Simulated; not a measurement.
A series of calculations on CsS and related structures

Part 1: Relaxation

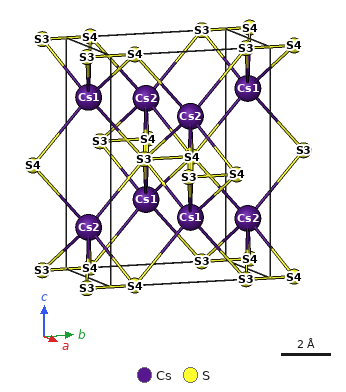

Starting structure of a crystal of CsS (set up in Immm). The picture is a ball-and-stick view of the conventional cell (2 times the calculation's cell), seen slightly off an axis. Lengths and directions refer to the drawn axes.

The calculation used an electronic-structure code, DFT PBE, scalar-relativistic, plane waves, PAW.

The input:
```yaml
crystal:
  lattice:
    - [-2.616, 3.496, 4.8075]
    - [2.616, -3.496, 4.8075]
    - [2.616, 3.496, -4.8075]
  atoms:
    - { symbol: Cs, position: [0.7813, 0.2813, 0.5] }
    - { symbol: Cs, position: [0.2187, 0.7187, 0.5] }
    - { symbol: S, position: [0.8495, 0.0, 0.8495] }
    - { symbol: S, position: [0.1505, 0.0, 0.1505] }
basis:
  ecutwfc: 420
kpoints:
  mp_grid: { grid: [6, 6, 6] }
hamiltonian:
  xc: pbe
scf:
  occupations: { method: gaussian, width: 0.02 }
output:
  forces: true
  stress: true
  eigenvalues: true
relax:
  adjacent_minimum: "off"
  f_tol: 0.005
  max_steps: 80
  cell: { stress_tol: 0.05 }
```

> What does the optimiser find from here?

The largest moves relative to the cell, 0.099 Å, are those of Cs1 and Cs2. Cs2 goes along +c. By element the largest moves are Cs 0.099 Å, S 0.048 Å. Cell: a 5.232 → 5.260 Å (+0.5 %), b 6.992 → 7.398 Å (+5.8 %), c 9.615 → 9.059 Å (−5.8 %). Volume +0.2 %. Near-neighbour distances that change, for instance: Cs1–S3 3.645 → 3.597 Å, S3–S4 2.105 → 2.131 Å. Bond angles that change, for instance: S3–Cs1–S4 84.2° → 94.1°, S3–Cs1–S4 104.1° → 100.4°. The space group stays Immm (No. 71). The energy falls by 9.6 meV per atom in 5 accepted moves (6 points after the start). Largest force component: 0.38 eV/Å at the start, 0.0013 eV/Å at the end. Pressure: 0.16 GPa at the start and 0.00 GPa at the end. At 1 point the geometry stayed and the basis and grid were re-selected for the new cell (energy shift of less than 0.05 meV per atom at most each time).

After the run, drawn alike:

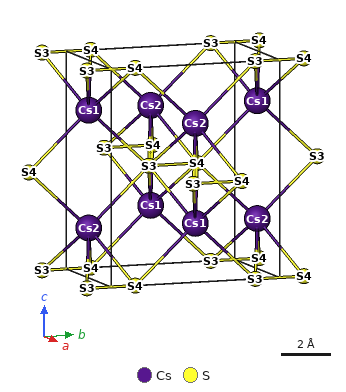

Part 2: Relaxation

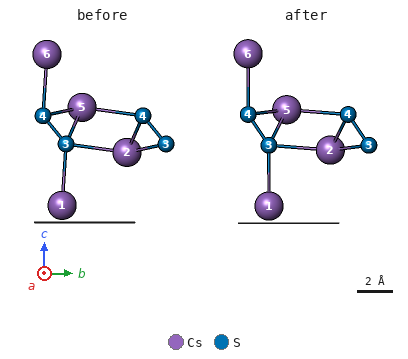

The structure of a slab of composition Cs$_{2}$S (cut from the Immm phase) before (left) and after (right) a relaxation, at one scale.

Style: ball-and-stick. Shown: the cell of the calculation, outlined in the plane, without the vacuum, along the a axis.

Case: (0 1 1) slab, atoms relaxed. The slab is the (0 1 1) face of CsS.

All numbers below come from an electronic-structure code, DFT PBE, scalar-relativistic, plane waves, PAW. Settings: plane-wave cutoff 420 eV; k-point mesh 6 × 5 × 1; occupations gaussian; smearing width 0.05 eV; no spin polarisation; dipole correction; atoms relaxed in a fixed cell; force threshold 0.02 eV/Å; at most 60 steps.

Describe what moved and what it gained.

After 4 geometry steps the energy has fallen by 38.3 meV per cell of the calculation. Largest force component: 0.26 eV/Å at the start, 0.0042 eV/Å at the end. The largest moves relative to the layer's centre, 0.17 Å, are those of Cs1 and Cs6. Cs1 goes at 77° to the normal (−c side). Largest moves by element: Cs 0.17 Å, S 0.10 Å. The lattice vectors keep their values. Some distances before and after: Cs1–S3 3.597 → 3.552 Å, Cs2–S3 3.518 → 3.475 Å, S3–S4 2.131 → 2.171 Å, Cs2–S3 (another image) 3.597 → 3.605 Å. Among the angles between lasting bonds that change: S3–Cs2–S4 100.4° → 104.5°. The run took about 4 core-minutes on a shared host.

Part 3: A change

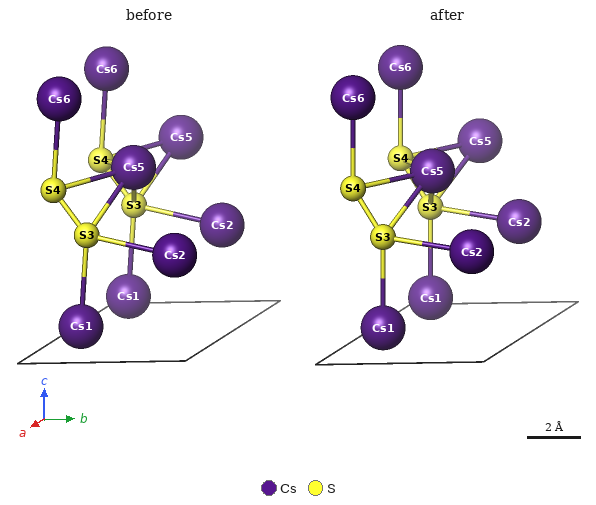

Left: a (0 1 1) slab of CsS as cut from the relaxed bulk. Right: the same structure after one change, at the same scale. Style: ball-and-stick. Shown: the 2 × 1 repeat of the cell, outlined in the plane, without the vacuum, slightly off an axis.

The calculation used DFT PBE, scalar-relativistic, plane waves, PAW. Set-up: plane-wave cutoff 420 eV; occupations gaussian; no spin polarisation. The k-mesh is chosen for each cell (6×6×6, 6×5×1). Smearing widths differ between the runs.

The atoms of the slab are relaxed at the bulk's in-plane cell.

What does the change do?

The slab isn't stoichiometric; relaxing it gains 0.010 J/m². The top spacing, between the Cs and Cs planes, goes from 3.10 to 3.27 Å (+5.6 %), the bottom one (Cs to Cs) from 3.10 to 3.27 Å (+5.6 %). The cell stays as it was. The largest moves relative to the layer's centre, 0.17 Å, are those of Cs1 and Cs6. Cs1 goes at 77° to the normal (−c side). By element the largest moves are Cs 0.17 Å, S 0.10 Å. Some distances before and after: Cs–S 3.597 → 3.552 to 3.605 Å, Cs–S 3.518 → 3.475 to 3.512 Å, S–S 2.131 → 2.171 Å.
